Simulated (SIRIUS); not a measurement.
System: chalcopyrite-type MgSiP2, space group I-42d (No. 122), 8 atoms in the primitive cell. The cell is scaled at fixed shape and fractional positions. At 20.65 Å³/atom, a = 5.721 Å, c = 10.095 Å (tetragonal axes). Method: PBEsol, all-electron FP-LAPW, no spin polarisation, no spin-orbit coupling, 5×5×5 k mesh, Fermi-Dirac smearing of 0.05 eV (SIRIUS).

At 20.65 Å³/atom the lowest conduction level lies 0.62 eV (Γ) above the valence top at Γ.

How does this level move from 19.41 Å³/atom to 21.89 Å³/atom?

Answer. Γ rises by 0.28 eV. A straight line against ln V has a slope of +2.3 eV at Γ.

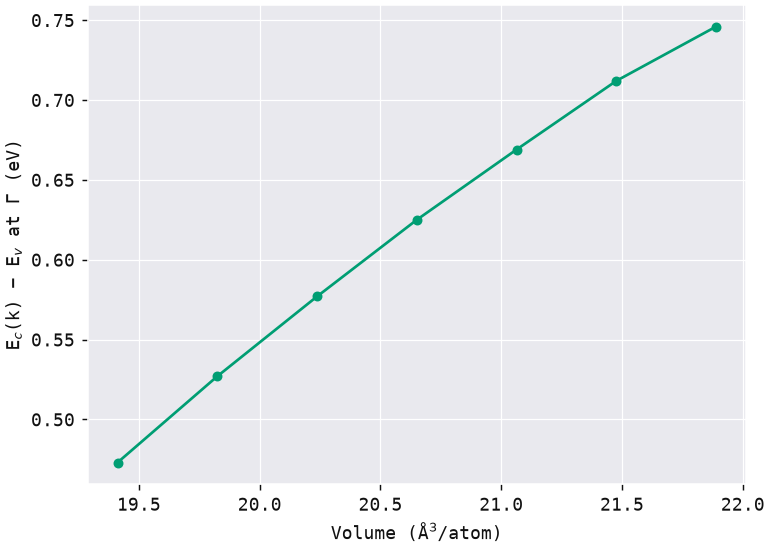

Lowest conduction level at Γ, counted from the valence-band top at Γ.

| volume | Γ (eV) |
| --- | --- |
| 19.41 Å³/atom | 0.47 |
| 19.82 Å³/atom | 0.53 |
| 20.24 Å³/atom | 0.58 |
| 20.65 Å³/atom | 0.62 |
| 21.06 Å³/atom | 0.67 |
| 21.48 Å³/atom | 0.71 |
| 21.89 Å³/atom | 0.75 |

The smallest gap over all k points computed is 0.47, 0.53, 0.58, 0.62, 0.61, 0.61 and 0.60 eV in turn; it lies up to 0.14 eV under the lowest value plotted. LDA, GGA and most meta-GGA functionals understate gaps. A mesh with an odd division misses points of the zone boundary, where a smaller gap can lie.

Timing: 7 timed runs behind this (PBEsol equation of state; inputs of 8 atoms) took 5.7 to 7.2 min of wall time each (median 6.5 min), on 2 threads of Arm Neoverse V1. The hosts were shared, so the times are rough.
